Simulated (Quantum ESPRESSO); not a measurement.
NiTe: band-structure run (part 1 of 3)

- system: NiTe (4 atoms in the cell)
- method: Kohn-Sham DFT of a periodic cell, LDA, PseudoDojo 0.4.1 SR LDA standard, spin-polarised (Quantum ESPRESSO 7.5)

The structure derives from an entry of the Crystallography Open Database.

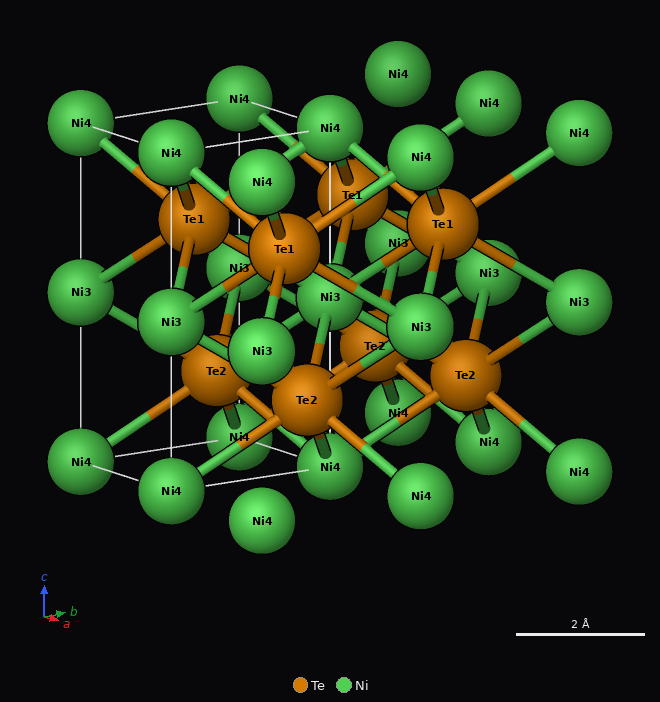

The structure (ball-and-stick view of the cell of the calculation, repeated 2 × 2 × 1, seen slightly off an axis; atoms are numbered from 1 in the order of the input).

## The input
```
&CONTROL
  calculation = 'scf'
  prefix = 'pwscf'
  outdir = './tmp'
  pseudo_dir = './pseudo'
  tprnfor = .true.
  tstress = .true.
  disk_io = 'low'
/
&SYSTEM
  ibrav = 0
  nat = 4
  ntyp = 2
  ecutwfc = 98
  nbnd = 48
  occupations = 'smearing'
  smearing = 'fd'
  degauss = 0.00367493
  nspin = 2
  starting_magnetization(1) = 0
  starting_magnetization(2) = 0.0556
/
&ELECTRONS
  conv_thr = 8d-10
  electron_maxstep = 120
  mixing_beta = 0.3
/
ATOMIC_SPECIES
Te   127.6000 Te.upf
Ni    58.6934 Ni.upf
CELL_PARAMETERS angstrom
   3.9570000000    0.0000000000    0.0000000000
  -1.9785000000    3.4268625228    0.0000000000
   0.0000000000    0.0000000000    5.3540000000
ATOMIC_POSITIONS angstrom
Te     1.9785000002    1.1422875075    4.0155000000
Te    -0.0000000002    2.2845750153    1.3385000000
Ni     0.0000000000    0.0000000000    2.6770000000
Ni     0.0000000000    0.0000000000    0.0000000000
K_POINTS automatic
8 8 5 0 0 0
```

## File bands.in
```
&CONTROL
  calculation = 'bands'
  prefix = 'pwscf'
  outdir = './tmp'
  pseudo_dir = './pseudo'
  disk_io = 'low'
  verbosity = 'high'
/
&SYSTEM
  ibrav = 0
  nat = 4
  ntyp = 2
  ecutwfc = 98
  nbnd = 48
  occupations = 'smearing'
  smearing = 'fd'
  degauss = 0.00367493
  nspin = 2
  starting_magnetization(1) = 0
  starting_magnetization(2) = 0.0556
/
&ELECTRONS
  conv_thr = 1d-08
  electron_maxstep = 120
  mixing_beta = 0.3
  diago_full_acc = .true.
/
ATOMIC_SPECIES
Te   127.6000 Te.upf
Ni    58.6934 Ni.upf
CELL_PARAMETERS angstrom
   3.9570000000    0.0000000000    0.0000000000
  -1.9785000000    3.4268625228    0.0000000000
   0.0000000000    0.0000000000    5.3540000000
ATOMIC_POSITIONS angstrom
Te     1.9785000002    1.1422875075    4.0155000000
Te    -0.0000000002    2.2845750153    1.3385000000
Ni     0.0000000000    0.0000000000    2.6770000000
Ni     0.0000000000    0.0000000000    0.0000000000
K_POINTS crystal
60
 0.0000000000  0.0000000000  0.0000000000 1
 0.0714285714  0.0000000000  0.0000000000 1
 0.1428571429  0.0000000000  0.0000000000 1
 0.2142857143  0.0000000000  0.0000000000 1
 0.2857142857  0.0000000000  0.0000000000 1
 0.3571428571  0.0000000000  0.0000000000 1
 0.4285714286  0.0000000000  0.0000000000 1
 0.5000000000  0.0000000000  0.0000000000 1
 0.4583333333  0.0833333333  0.0000000000 1
 0.4166666667  0.1666666667  0.0000000000 1
 0.3750000000  0.2500000000  0.0000000000 1
 0.3333333333  0.3333333333  0.0000000000 1
 0.2962962963  0.2962962963  0.0000000000 1
 0.2592592593  0.2592592593  0.0000000000 1
 0.2222222222  0.2222222222  0.0000000000 1
 0.1851851852  0.1851851852  0.0000000000 1
 0.1481481481  0.1481481481  0.0000000000 1
 0.1111111111  0.1111111111  0.0000000000 1
 0.0740740741  0.0740740741  0.0000000000 1
 0.0370370370  0.0370370370  0.0000000000 1
 0.0000000000  0.0000000000  0.0000000000 1
 0.0000000000  0.0000000000  0.1000000000 1
 0.0000000000  0.0000000000  0.2000000000 1
 0.0000000000  0.0000000000  0.3000000000 1
 0.0000000000  0.0000000000  0.4000000000 1
 0.0000000000  0.0000000000  0.5000000000 1
 0.0625000000  0.0000000000  0.5000000000 1
 0.1250000000  0.0000000000  0.5000000000 1
 0.1875000000  0.0000000000  0.5000000000 1
 0.2500000000  0.0000000000  0.5000000000 1
 0.3125000000  0.0000000000  0.5000000000 1
 0.3750000000  0.0000000000  0.5000000000 1
 0.4375000000  0.0000000000  0.5000000000 1
 0.5000000000  0.0000000000  0.5000000000 1
 0.4583333333  0.0833333333  0.5000000000 1
 0.4166666667  0.1666666667  0.5000000000 1
 0.3750000000  0.2500000000  0.5000000000 1
 0.3333333333  0.3333333333  0.5000000000 1
 0.3000000000  0.3000000000  0.5000000000 1
 0.2666666667  0.2666666667  0.5000000000 1
 0.2333333333  0.2333333333  0.5000000000 1
 0.2000000000  0.2000000000  0.5000000000 1
 0.1666666667  0.1666666667  0.5000000000 1
 0.1333333333  0.1333333333  0.5000000000 1
 0.1000000000  0.1000000000  0.5000000000 1
 0.0666666667  0.0666666667  0.5000000000 1
 0.0333333333  0.0333333333  0.5000000000 1
 0.0000000000  0.0000000000  0.5000000000 1
 0.5000000000  0.0000000000  0.5000000000 1
 0.5000000000  0.0000000000  0.4000000000 1
 0.5000000000  0.0000000000  0.3000000000 1
 0.5000000000  0.0000000000  0.2000000000 1
 0.5000000000  0.0000000000  0.1000000000 1
 0.5000000000  0.0000000000  0.0000000000 1
 0.3333333333  0.3333333333  0.0000000000 1
 0.3333333333  0.3333333333  0.1000000000 1
 0.3333333333  0.3333333333  0.2000000000 1
 0.3333333333  0.3333333333  0.3000000000 1
 0.3333333333  0.3333333333  0.4000000000 1
 0.3333333333  0.3333333333  0.5000000000 1
```

Machine: 1 thread of Arm Neoverse V1, 24 GiB of memory available, shared host.

Run as:
```bash
OMP_NUM_THREADS=1 pw.x -in pw.in > pw.out
OMP_NUM_THREADS=1 pw.x -in bands.in > bands.out
```

## Log
```
This program is part of the open-source Quantum ESPRESSO suite
     for quantum simulation of materials; please cite
         "P. Giannozzi et al., J. Phys.:Condens. Matter 21 395502 (2009);
         "P. Giannozzi et al., J. Phys.:Condens. Matter 29 465901 (2017);
         "P. Giannozzi et al., J. Chem. Phys. 152 154105 (2020);
          URL
     in publications or presentations arising from this work. More details at

     Message from routine setup:
     using ibrav=0 with symmetry is DISCOURAGED, use correct ibrav instead

     G-vector sticks info
     --------------------
     sticks:   dense  smooth     PW     G-vecs:    dense   smooth      PW
     Sum        1507    1507    421                64221    64221    9453

     Using Slab Decomposition

     bravais-lattice index     =            0
     lattice parameter (alat)  =       7.4776  a.u.
     unit-cell volume          =     489.9341 (a.u.)^3
     number of atoms/cell      =            4
     number of atomic types    =            2
     number of electrons       =        68.00
     number of Kohn-Sham states=           48
     kinetic-energy cutoff     =      98.0000  Ry
     charge density cutoff     =     392.0000  Ry
     scf convergence threshold =      8.0E-10
     mixing beta               =       0.3000
     number of iterations used =            8  plain     mixing
     Exchange-correlation= SLA  PW   NOGX NOGC
                           (   1   4   0   0   0   0   0)

     celldm(1)=   7.477646  celldm(2)=   0.000000  celldm(3)=   0.000000
     celldm(4)=   0.000000  celldm(5)=   0.000000  celldm(6)=   0.000000

     crystal axes: (cart. coord. in units of alat)
               a(1) = (   1.000000   0.000000   0.000000 )
               a(2) = (  -0.500000   0.866025   0.000000 )
               a(3) = (   0.000000   0.000000   1.353045 )

     reciprocal axes: (cart. coord. in units 2 pi/alat)
               b(1) = (  1.000000  0.577350 -0.000000 )
               b(2) = (  0.000000  1.154701  0.000000 )
               b(3) = (  0.000000 -0.000000  0.739074 )

     PseudoPot. # 1 for Te read from file:
     Te.upf
     Pseudo is Norm-conserving + core correction, Zval = 16.0
     Generated using ONCVPSP code by D. R. Hamann
     Using radial grid of 1278 points,  6 beta functions with:
                l(1) =   0
                l(2) =   0
                l(3) =   1
                l(4) =   1
                l(5) =   2
                l(6) =   2

     PseudoPot. # 2 for Ni read from file:
     Ni.upf
     Pseudo is Norm-conserving + core correction, Zval = 18.0
     Generated using ONCVPSP code by D. R. Hamann
     Using radial grid of 1340 points,  6 beta functions with:
                l(1) =   0
                l(2) =   0
                l(3) =   1
                l(4) =   1
                l(5) =   2
                l(6) =   2

     atomic species   valence    mass     pseudopotential
     Te               16.00   127.60000     Te( 1.00)
     Ni               18.00    58.69340     Ni( 1.00)

     Starting magnetic structure
     atomic species   magnetization
     Te              0.000
     Ni              0.056

     24 Sym. Ops., with inversion, found (12 have fractional translation)

   Cartesian axes

     site n.     atom                  positions (alat units)
         1        Te     tau(   1) = (   0.5000000   0.2886751   1.0147839  )
         2        Te     tau(   2) = (  -0.0000000   0.5773503   0.3382613  )
         3        Ni     tau(   3) = (   0.0000000   0.0000000   0.6765226  )
         4        Ni     tau(   4) = (   0.0000000   0.0000000   0.0000000  )

     number of k points=    30  Fermi-Dirac smearing, width (Ry)=  0.0037
                       cart. coord. in units 2pi/alat
        k(    1) = (   0.0000000   0.0000000   0.0000000), wk =   0.0031250
        k(    2) = (   0.0000000   0.0000000   0.1478147), wk =   0.0062500
        k(    3) = (   0.0000000   0.0000000   0.2956294), wk =   0.0062500
        k(    4) = (   0.0000000   0.1443376   0.0000000), wk =   0.0187500
        k(    5) = (   0.0000000   0.1443376   0.1478147), wk =   0.0375000
        k(    6) = (   0.0000000   0.1443376   0.2956294), wk =   0.0375000
        k(    7) = (   0.0000000   0.2886751   0.0000000), wk =   0.0187500
        k(    8) = (   0.0000000   0.2886751   0.1478147), wk =   0.0375000
        k(    9) = (   0.0000000   0.2886751   0.2956294), wk =   0.0375000
        k(   10) = (   0.0000000   0.4330127   0.0000000), wk =   0.0187500
        k(   11) = (   0.0000000   0.4330127   0.1478147), wk =   0.0375000
        k(   12) = (   0.0000000   0.4330127   0.2956294), wk =   0.0375000
        k(   13) = (   0.0000000  -0.5773503   0.0000000), wk =   0.0093750
        k(   14) = (   0.0000000  -0.5773503   0.1478147), wk =   0.0187500
        k(   15) = (   0.0000000  -0.5773503   0.2956294), wk =   0.0187500
        k(   16) = (   0.1250000   0.2165064   0.0000000), wk =   0.0187500
        k(   17) = (   0.1250000   0.2165064   0.1478147), wk =   0.0375000
        k(   18) = (   0.1250000   0.2165064   0.2956294), wk =   0.0375000
        k(   19) = (   0.1250000   0.3608439   0.0000000), wk =   0.0375000
        k(   20) = (   0.1250000   0.3608439   0.1478147), wk =   0.0750000
        k(   21) = (   0.1250000   0.3608439   0.2956294), wk =   0.0750000
        k(   22) = (   0.1250000   0.5051815   0.0000000), wk =   0.0375000
        k(   23) = (   0.1250000   0.5051815   0.1478147), wk =   0.0750000
        k(   24) = (   0.1250000   0.5051815   0.2956294), wk =   0.0750000
        k(   25) = (   0.2500000   0.4330127   0.0000000), wk =   0.0187500
        k(   26) = (   0.2500000   0.4330127   0.1478147), wk =   0.0375000
        k(   27) = (   0.2500000   0.4330127   0.2956294), wk =   0.0375000
        k(   28) = (   0.2500000   0.5773503   0.0000000), wk =   0.0187500
        k(   29) = (   0.2500000   0.5773503   0.1478147), wk =   0.0375000
        k(   30) = (   0.2500000   0.5773503   0.2956294), wk =   0.0375000

     Dense  grid:    64221 G-vectors     FFT dimensions: (  48,  48,  64)

     Generating pointlists ...
     new r_m :   0.2760 (alat units)  2.0640 (a.u.) for type    1
     new r_m :   0.2760 (alat units)  2.0640 (a.u.) for type    2

     Initial potential from superposition of free atoms

     starting charge      67.9993, renormalised to      68.0000
     Starting wfcs are   38 randomized atomic wfcs +   10 random wfcs

     Self-consistent Calculation

     iteration #  1     ecut=    98.00 Ry     beta= 0.30
     Davidson diagonalization with overlap
     ethr =  1.00E-02,  avg # of iterations =  4.9

     total energy              =   -1088.76847421 Ry
     estimated scf accuracy    <       1.61722749 Ry

     total magnetization       =     0.27 Bohr mag/cell
     absolute magnetization    =     0.32 Bohr mag/cell

     iteration #  2     ecut=    98.00 Ry     beta= 0.30
     Davidson diagonalization with overlap
     ethr =  2.38E-03,  avg # of iterations =  2.0

     total energy              =   -1089.04213235 Ry
     estimated scf accuracy    <       1.58424536 Ry

     total magnetization       =     1.03 Bohr mag/cell
     absolute magnetization    =     1.05 Bohr mag/cell

     iteration #  3     ecut=    98.00 Ry     beta= 0.30
     Davidson diagonalization with overlap
     ethr =  2.33E-03,  avg # of iterations =  1.1

     total energy              =   -1089.23624890 Ry
     estimated scf accuracy    <       0.05269641 Ry

     total magnetization       =     0.44 Bohr mag/cell
     absolute magnetization    =     0.49 Bohr mag/cell

     iteration #  4     ecut=    98.00 Ry     beta= 0.30
     Davidson diagonalization with overlap
     ethr =  7.75E-05,  avg # of iterations =  5.0

     total energy              =   -1089.25021955 Ry
     estimated scf accuracy    <       0.05909304 Ry

     total magnetization       =     0.30 Bohr mag/cell
     absolute magnetization    =     0.32 Bohr mag/cell

     iteration #  5     ecut=    98.00 Ry     beta= 0.30
     Davidson diagonalization with overlap
     ethr =  7.75E-05,  avg # of iterations =  1.2

     total energy              =   -1089.25471172 Ry
     estimated scf accuracy    <       0.00485143 Ry

     total magnetization       =     0.26 Bohr mag/cell
     absolute magnetization    =     0.28 Bohr mag/cell

     iteration #  6     ecut=    98.00 Ry     beta= 0.30
     Davidson diagonalization with overlap
     ethr =  7.13E-06,  avg # of iterations =  3.7

     negative rho (up, down):  3.472E-08 0.000E+00

     total energy              =   -1089.25504334 Ry
     estimated scf accuracy    <       0.00503756 Ry

     total magnetization       =     0.13 Bohr mag/cell
     absolute magnetization    =     0.15 Bohr mag/cell

     iteration #  7     ecut=    98.00 Ry     beta= 0.30
     Davidson diagonalization with overlap
     ethr =  7.13E-06,  avg # of iterations =  1.0

     total energy              =   -1089.25506508 Ry
     estimated scf accuracy    <       0.00153585 Ry

     total magnetization       =     0.10 Bohr mag/cell
     absolute magnetization    =     0.11 Bohr mag/cell

     iteration #  8     ecut=    98.00 Ry     beta= 0.30
     Davidson diagonalization with overlap
     ethr =  2.26E-06,  avg # of iterations =  1.7

     total energy              =   -1089.25512313 Ry
     estimated scf accuracy    <       0.00026639 Ry

     total magnetization       =     0.06 Bohr mag/cell
     absolute magnetization    =     0.06 Bohr mag/cell

     iteration #  9     ecut=    98.00 Ry     beta= 0.30
     Davidson diagonalization with overlap
     ethr =  3.92E-07,  avg # of iterations =  1.5

     total energy              =   -1089.25519950 Ry
     estimated scf accuracy    <       0.00000678 Ry

     total magnetization       =     0.01 Bohr mag/cell
     absolute magnetization    =     0.01 Bohr mag/cell

     iteration # 10     ecut=    98.00 Ry     beta= 0.30
     Davidson diagonalization with overlap
     ethr =  9.96E-09,  avg # of iterations =  2.1

     total energy              =   -1089.25520065 Ry
     estimated scf accuracy    <       0.00000656 Ry

     total magnetization       =     0.01 Bohr mag/cell
     absolute magnetization    =     0.01 Bohr mag/cell

     iteration # 11     ecut=    98.00 Ry     beta= 0.30
     Davidson diagonalization with overlap
     ethr =  9.65E-09,  avg # of iterations =  1.5

     total energy              =   -1089.25520168 Ry
     estimated scf accuracy    <       0.00000062 Ry

     total magnetization       =     0.00 Bohr mag/cell
     absolute magnetization    =     0.00 Bohr mag/cell

     iteration # 12     ecut=    98.00 Ry     beta= 0.30
     Davidson diagonalization with overlap
     ethr =  9.15E-10,  avg # of iterations =  1.6

     total energy              =   -1089.25520179 Ry
     estimated scf accuracy    <       0.00000001 Ry

     total magnetization       =    -0.00 Bohr mag/cell
     absolute magnetization    =     0.00 Bohr mag/cell

     iteration # 13     ecut=    98.00 Ry     beta= 0.30
     Davidson diagonalization with overlap
     ethr =  1.85E-11,  avg # of iterations =  2.8

     total energy              =   -1089.25520179 Ry
     estimated scf accuracy    <          1.6E-09 Ry

     total magnetization       =     0.00 Bohr mag/cell
     absolute magnetization    =     0.00 Bohr mag/cell

     iteration # 14     ecut=    98.00 Ry     beta= 0.30
     Davidson diagonalization with overlap
     ethr =  2.32E-12,  avg # of iterations =  2.1

     Magnetic moment per site  (integrated on atomic sphere of radius R)
     atom   1 (R=0.276)  charge= 12.9219  magn= -0.0000
     atom   2 (R=0.276)  charge= 12.9219  magn= -0.0000
     atom   3 (R=0.276)  charge= 17.0725  magn= -0.0000
     atom   4 (R=0.276)  charge= 17.0725  magn= -0.0000

     End of self-consistent calculation

 ------ SPIN UP ------------

          k = 0.0000 0.0000 0.0000 (  8029 PWs)   bands (ev):

   -87.2973 -87.2929 -48.1453 -48.1453 -48.1403 -48.1403 -48.1136 -48.0590
   -22.4804 -22.4804 -22.4736 -22.4711 -22.4607 -22.4607 -22.4600 -22.4600
   -22.4596 -22.4596   0.6781   3.7933   8.0524  10.7005  10.7005  12.0911
    12.6536  12.6536  12.9506  12.9506  13.7140  13.7140  14.0501  14.0501
    14.7646  16.2791  16.3996  16.3996  17.2647  18.5691  20.3112  20.3112
    22.5220  22.5220  23.4295  24.0331  24.2855  24.2855  24.5942  24.5942

          k = 0.0000 0.0000 0.1478 (  8042 PWs)   bands (ev):
```

The LDA band structure behind this (4 atoms in its input) took 15 min of wall time on one thread of Arm Neoverse V1. The machine was shared with other jobs.
